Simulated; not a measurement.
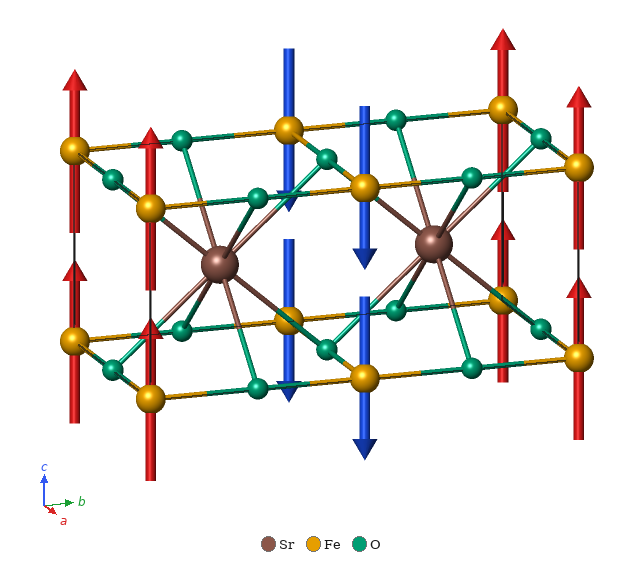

The crystal in a ball-and-stick representation, seen slightly off an axis. Thin lines show the simulation cell, with boundary atoms drawn in all their periodic places. Arrows are the site magnetic moments above 0.25 μB (those induced on non-metal atoms are left out); longer means larger, and red and blue are up and down (without spin-orbit coupling the axis itself is arbitrary).

This is the lowest state found for SrFeO2. Level of theory and settings: unnamed code, DFT, PAW plane waves, r2SCAN+U, 500 eV cutoff, a 5×3×5 mesh of k-points, Fermi-Dirac smearing of 0.1 eV, U_eff = 4.00 eV on Fe d, collinear spins.

### What is the magnetic arrangement?

Antiferromagnetic (within this cell). Site moments: 1 Fe +3.4 μB and 1 Fe −3.4 μB. The net spin moment of the whole cell is 0.0 μB.

Origin: a structure as deposited in the Crystallography Open Database, scaled to 105.0 % of the listed volume; unrelaxed. A calculation with the program used it as input.

The run behind this (8 atoms in its input) needed 73 s of wall time on one thread (processor not recorded). The program was a development build.
